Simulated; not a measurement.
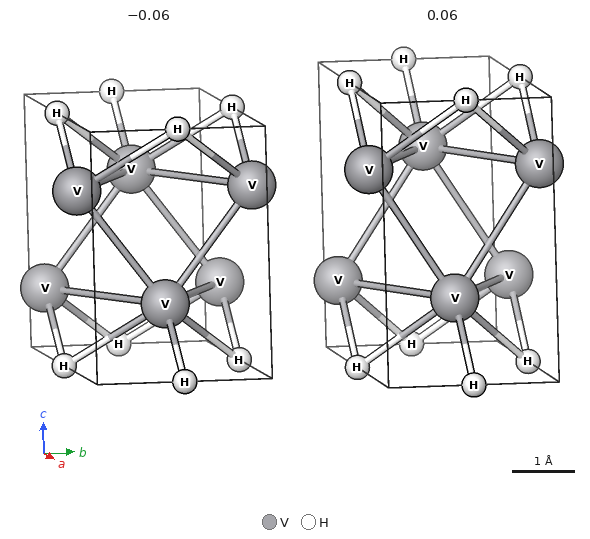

Crystalline V2H (set up in C2/m), under uniaxial strain along c (a, b and atoms relaxed), with energies (extrapolated to zero smearing) counted from the relaxed crystal, which is the row at zero. The picture shows the first and the last member. The picture is a ball-and-stick view of the cell of the calculation, seen slightly off an axis.

Computed with an electronic-structure code: DFT PBEsol, scalar-relativistic, plane waves, PAW. Set-up: plane-wave cutoff 420 eV; k-point mesh 8 × 12 × 8; occupations gaussian; smearing width 0.1 eV; no spin polarisation; force threshold 0.008 eV/Å.

```csv
strain,energy (meV/atom),a (Å),b (Å),c (Å)
−0.06,23.58,4.516,2.953,4.140
−0.04,9.55,4.469,2.942,4.228
−0.02,2.13,4.423,2.931,4.316
0.0,0.00,4.379,2.919,4.404
0.02,2.25,4.342,2.903,4.492
0.04,?,?,?,?
0.06,18.14,4.267,2.879,4.668
```

Q: One row is withheld. What does the calculation give there?

A: A parabola through three neighbouring rows (0.0, 0.02, 0.06) gives, with Lagrange weights, (−0.3333)(0.00) + (1.0000)(2.25) + (0.3333)(18.14) = 8.30 meV/atom. The calculation gives 8.31 meV/atom (a = 4.305 Å, b = 2.889 Å, c = 4.580 Å). The estimate is 0.01 meV/atom too low. From the first member to the last: V–V 2.686 → 2.900 Å, V–V 2.412 → 2.603 Å, V–V 2.698 → 2.574 Å.

The whole series:

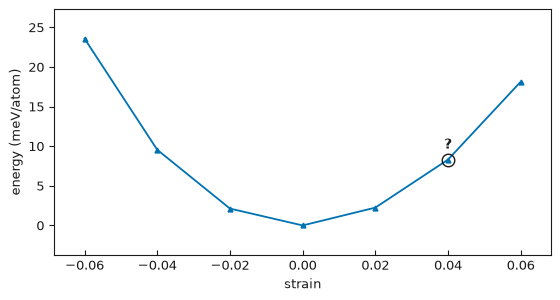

Wall time of the runs with 6 atoms in the input, where recorded: PBEsol single point, 15 s; PBEsol cell relaxation (6 runs), 30 to 50 s each. They ran on one thread (processor not recorded). Each time covers all that its run computed. The program was a development build.
